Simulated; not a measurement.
## Band-structure calculation of Ga₂O₃ (part 2 of 2)

The same run, continued: Ga₂O₃ (R-3c, 10 atoms in the cell); DFT, PBE with spin-orbit coupling, plane waves, PAW; cutoff 420 eV, 6×6×6 k-mesh, fixed occupations. The structure derives from a Materials Project entry. The geometry comes from this level: r2SCAN.

What the program printed, continued
```
  k-point 2: bands = ["-9.2878", "-9.2878", "-8.2727", "-8.2727", "-7.8169", "-7.8169", "-7.8026", "-7.8026", "-7.7412", "-7.7412", "-7.7219", "-7.7219", "-3.6061", "-3.6061", "-3.5568", "-3.5568", "-3.5430", "-3.5430", "-3.4996", "-3.4996", "-3.4501", "-3.4501", "-3.3434", "-3.3434", "-3.2394", "-3.2394", "-3.2226", "-3.2226", "-3.1626", "-3.1626", "-3.1062", "-3.1062", "-3.0826", "-3.0826", "-3.0464", "-3.0464", "-3.0181", "-3.0181", "-3.0051", "-3.0051", "-2.9742", "-2.9742", "-2.8727", "-2.8727", "-2.7568", "-2.7568", "-2.6867", "-2.6867", "-2.4679", "-2.4679", "-2.3161", "-2.3161", "2.4927", "2.4927", "2.9897", "2.9897", "3.0612", "3.0612", "4.5432", "4.5432", "5.2327", "5.2327", "5.9307", "5.9307", "6.0094", "6.0094", "6.6949", "6.6949", "7.0799", "7.0799", "7.2390", "7.2390", "7.5509", "7.5509", "7.6015", "7.6015", "8.2455", "8.2455", "8.2743", "8.2743", "8.5111", "8.5111", "8.5876", "8.5876", "9.0400", "9.0400", "9.1764", "9.1764", "14.4100", "14.4100", "15.7389", "15.7389", "16.4103", "16.4103", "17.0435", "17.0435", "18.5098", "18.5098", "18.8306", "18.8306"]
  k-point 31: bands = ["-8.8799", "-8.8799", "-8.8799", "-8.8799", "-7.7473", "-7.7473", "-7.7473", "-7.7473", "-7.7464", "-7.7464", "-7.7464", "-7.7464", "-3.5862", "-3.5862", "-3.5862", "-3.5862", "-3.5600", "-3.5600", "-3.5600", "-3.5600", "-3.3634", "-3.3634", "-3.3634", "-3.3634", "-3.2416", "-3.2416", "-3.2416", "-3.2416", "-3.1773", "-3.1773", "-3.1773", "-3.1773", "-3.0511", "-3.0511", "-3.0511", "-3.0511", "-2.9919", "-2.9919", "-2.9919", "-2.9919", "-2.8949", "-2.8949", "-2.8949", "-2.8949", "-2.5895", "-2.5895", "-2.5895", "-2.5895", "-2.4823", "-2.4823", "-2.4823", "-2.4823", "3.0152", "3.0152", "3.0152", "3.0152", "4.8309", "4.8309", "4.8309", "4.8309", "5.3046", "5.3046", "5.3046", "5.3046", "5.3351", "5.3351", "5.3351", "5.3351", "6.7374", "6.7374", "6.7374", "6.7374", "7.7491", "7.7491", "7.7491", "7.7491", "7.7580", "7.7580", "7.7580", "7.7580", "8.9311", "8.9311", "8.9311", "8.9311", "8.9487", "8.9487", "8.9487", "8.9487", "15.1436", "15.1436", "15.1436", "15.1436", "17.1399", "17.1399", "17.1399", "17.1399", "18.7759", "18.7759", "18.7759", "18.7759"]
```

File v_z.tsv
```
# z_ang	v_es[eV]	v_tot[eV]	b_x[eV]	b_y[eV]	b_z[eV]
# format = dft-planar-average/11
# xc	pbe
# density_cutoff_ev	1680
# datasets	Ga=:simpson_from_first_knot:soft	O=:simpson_from_first_knot:soft
# lattice	2.492261765	1.438908001	4.480638920
# lattice	-2.492261765	1.438908001	4.480638920
# lattice	0.000000000	-2.877816002	4.480638920
# sites	10
# site	31	0.000000000	-0.000000000	11.498569437
# site	31	0.000000000	-0.000000000	8.664305705
# site	31	0.000000000	-0.000000000	1.943347324
# site	31	0.000000000	-0.000000000	4.777611057
# site	8	0.756734079	1.567114129	5.600798651
# site	8	0.978793607	-1.438908001	5.600798651
# site	8	-1.735527686	-0.128206128	5.600798651
# site	8	-0.756734079	-1.567114129	7.841118111
# site	8	1.735527686	0.128206128	7.841118111
# site	8	-0.978793607	1.438908001	7.841118111
0.000000	4.753084e0	-6.765062e0	0.000000e0	0.000000e0	0.000000e0
0.147923	4.924738e0	-6.599775e0	0.000000e0	0.000000e0	0.000000e0
0.295845	5.415640e0	-6.115161e0	0.000000e0	0.000000e0	0.000000e0
0.443768	5.999154e0	-5.514899e0	0.000000e0	0.000000e0	0.000000e0
0.591691	6.285612e0	-5.196477e0	0.000000e0	0.000000e0	0.000000e0
0.739614	6.168728e0	-5.290104e0	0.000000e0	0.000000e0	0.000000e0
0.887536	5.911161e0	-5.519621e0	0.000000e0	0.000000e0	0.000000e0
1.035459	5.733060e0	-5.661374e0	0.000000e0	0.000000e0	0.000000e0
1.183382	5.611633e0	-5.772293e0	0.000000e0	0.000000e0	0.000000e0
1.331305	5.541233e0	-5.848444e0	0.000000e0	0.000000e0	0.000000e0
1.479227	5.611633e0	-5.772293e0	0.000000e0	0.000000e0	0.000000e0
1.627150	5.733060e0	-5.661374e0	0.000000e0	0.000000e0	0.000000e0
1.775073	5.911161e0	-5.519621e0	0.000000e0	0.000000e0	0.000000e0
1.922996	6.168728e0	-5.290104e0	0.000000e0	0.000000e0	0.000000e0
2.070918	6.285612e0	-5.196477e0	0.000000e0	0.000000e0	0.000000e0
2.218841	5.999154e0	-5.514899e0	0.000000e0	0.000000e0	0.000000e0
2.366764	5.415640e0	-6.115161e0	0.000000e0	0.000000e0	0.000000e0
2.514686	4.924738e0	-6.599775e0	0.000000e0	0.000000e0	0.000000e0
2.662609	4.753084e0	-6.765062e0	0.000000e0	0.000000e0	0.000000e0
2.810532	4.924738e0	-6.599775e0	0.000000e0	0.000000e0	0.000000e0
2.958455	5.415640e0	-6.115161e0	0.000000e0	0.000000e0	0.000000e0
3.106377	5.999154e0	-5.514899e0	0.000000e0	0.000000e0	0.000000e0
3.254300	6.285612e0	-5.196477e0	0.000000e0	0.000000e0	0.000000e0
3.402223	6.168728e0	-5.290104e0	0.000000e0	0.000000e0	0.000000e0
3.550146	5.911161e0	-5.519621e0	0.000000e0	0.000000e0	0.000000e0
3.698068	5.733060e0	-5.661374e0	0.000000e0	0.000000e0	0.000000e0
3.845991	5.611633e0	-5.772293e0	0.000000e0	0.000000e0	0.000000e0
3.993914	5.541233e0	-5.848444e0	0.000000e0	0.000000e0	0.000000e0
4.141836	5.611633e0	-5.772293e0	0.000000e0	0.000000e0	0.000000e0
4.289759	5.733060e0	-5.661374e0	0.000000e0	0.000000e0	0.000000e0
4.437682	5.911161e0	-5.519621e0	0.000000e0	0.000000e0	0.000000e0
4.585605	6.168728e0	-5.290104e0	0.000000e0	0.000000e0	0.000000e0
4.733527	6.285612e0	-5.196477e0	0.000000e0	0.000000e0	0.000000e0
4.881450	5.999154e0	-5.514899e0	0.000000e0	0.000000e0	0.000000e0
5.029373	5.415640e0	-6.115161e0	0.000000e0	0.000000e0	0.000000e0
5.177296	4.924738e0	-6.599775e0	0.000000e0	0.000000e0	0.000000e0
```

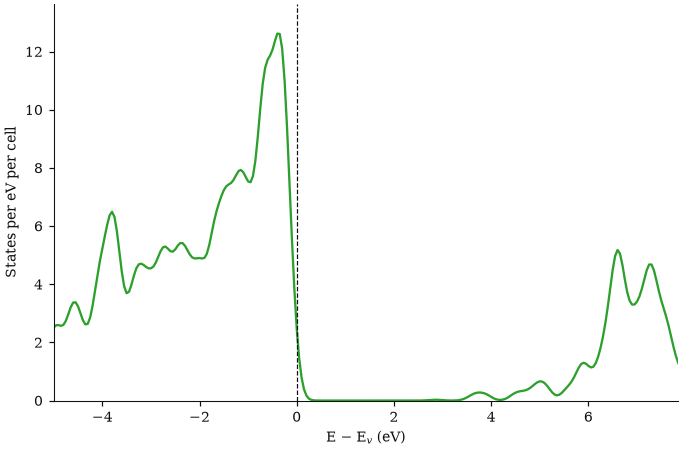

Density of states (the curve is built from the levels of the k mesh with Gaussians 0.3 eV wide, which also blur the band edges), with energies from the valence-band top. There is a gap of 2.85 eV on the k-point mesh. Small ripples come from the finite k-point mesh.

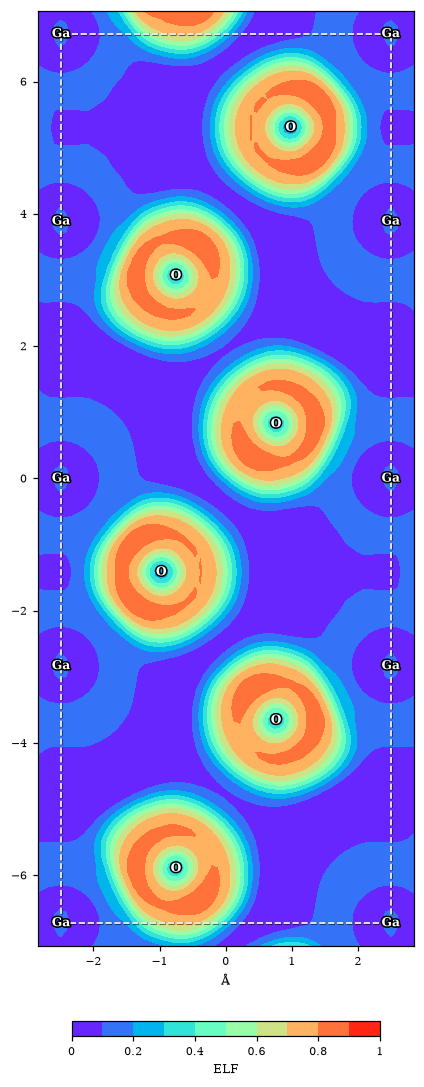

Electron localisation function on the (100) plane of the conventional cell. Atoms in the plane: Ga and O. Ga–O (1.93 Å): the ELF is about 0.35 at the midpoint. Ga–O (2.07 Å): the ELF is about 0.25 at the midpoint. The plotted fields are those of the smooth pseudo-waves, so they aren't physical inside the PAW spheres.

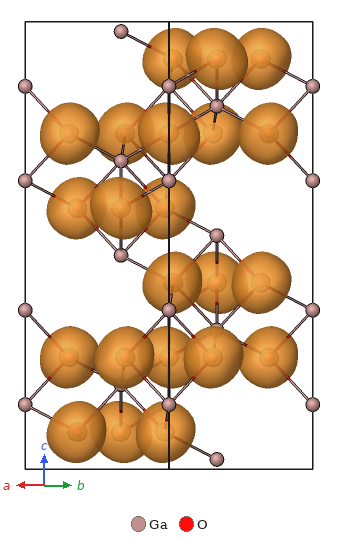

Isosurface of the electron localisation function at 0.6 (orange), seen along [110]. Only the valence region is drawn (cores and ρ < 0.01 e/Å³ removed). Sticks mark near contacts. The outline is the cell set on symmetry axes. Along the contacts the grid gives the following. Ga–O (1.93 Å): the ELF is about 0.35 at the midpoint. Ga–O (2.07 Å): the ELF is about 0.25 at the midpoint.

The run was set up as follows.

Input file
```yaml
crystal:
  lattice:
    - [2.4922617652, 1.438908001, 4.4806389205]
    - [-2.4922617652, 1.438908001, 4.4806389205]
    - [0.0, -2.877816002, 4.4806389205]
  atoms:
    - { symbol: Ga, position: [0.8554263236, 0.8554263236, 0.8554263236] }
    - { symbol: Ga, position: [0.6445736764, 0.6445736764, 0.6445736764] }
    - { symbol: Ga, position: [0.1445736764, 0.1445736764, 0.1445736764] }
    - { symbol: Ga, position: [0.3554263236, 0.3554263236, 0.3554263236] }
    - { symbol: O, position: [0.75, 0.4463665335, 0.0536334665] }
    - { symbol: O, position: [0.4463665335, 0.0536334665, 0.75] }
    - { symbol: O, position: [0.0536334665, 0.75, 0.4463665335] }
    - { symbol: O, position: [0.25, 0.5536334665, 0.9463665335] }
    - { symbol: O, position: [0.9463665335, 0.25, 0.5536334665] }
    - { symbol: O, position: [0.5536334665, 0.9463665335, 0.25] }
kpoints:
  mp_grid: { grid: [6, 6, 6] }
  band_path:
    path:
      - [0.0, 0.0, 0.0]
      - [0.5, 0.5, 0.5]
      - [0.764579819, 0.235420181, 0.5]
      - [0.5, -0.235420181, 0.235420181]
      - [0.5, 0.0, 0.0]
      - [0.3677100905, -0.3677100905, 0.0]
      - [0.6322899095, 0.0, 0.3677100905]
      - [0.5, 0.0, 0.5]
      - [0.0, 0.166667, -0.166667]
    npoints: 1
hamiltonian:
  xc: pbe
scf:
  occupations: { method: fixed }
  n_extra_bands: 12
magnetization:
  noncollinear: true
  spin_orbit: true
output:
  forces: true
  stress: true
  eigenvalues: true
  write_density: true
  write_potential: true
  elf: true
  volumetric_format: npy
```

Run as:
```bash
dft run input.yaml --threads 4 --pin off --max-ram 6451MiB --backend cpu --events-out ev --progress --plain --runs-dir out
```

Results in brief

- outcome: converged
- space group (tolerance 0.01 Å): R-3c (167)
- electrons treated: 88
- free energy: −18540.0191 eV
- Fermi energy: 9.236 eV
- gap on the k-point mesh: 2.85 eV
- net moment of the cell: 0.00 μB
- integrated absolute moment: 0.00 μB
- pressure: 9.41 GPa
- largest force (length of the vector): 0.050 eV/Å
- hardware: 4 threads of Intel Xeon @ 2.50GHz (Skylake/Cascade Lake), 189 GiB of memory available, shared host
- wall time: 57 s (CPU time 3.4 min)
- peak memory: 1.2 GiB

Remarks

The cell is under a pressure of 9.4 GPa at this level, so it is not at its volume of zero pressure.
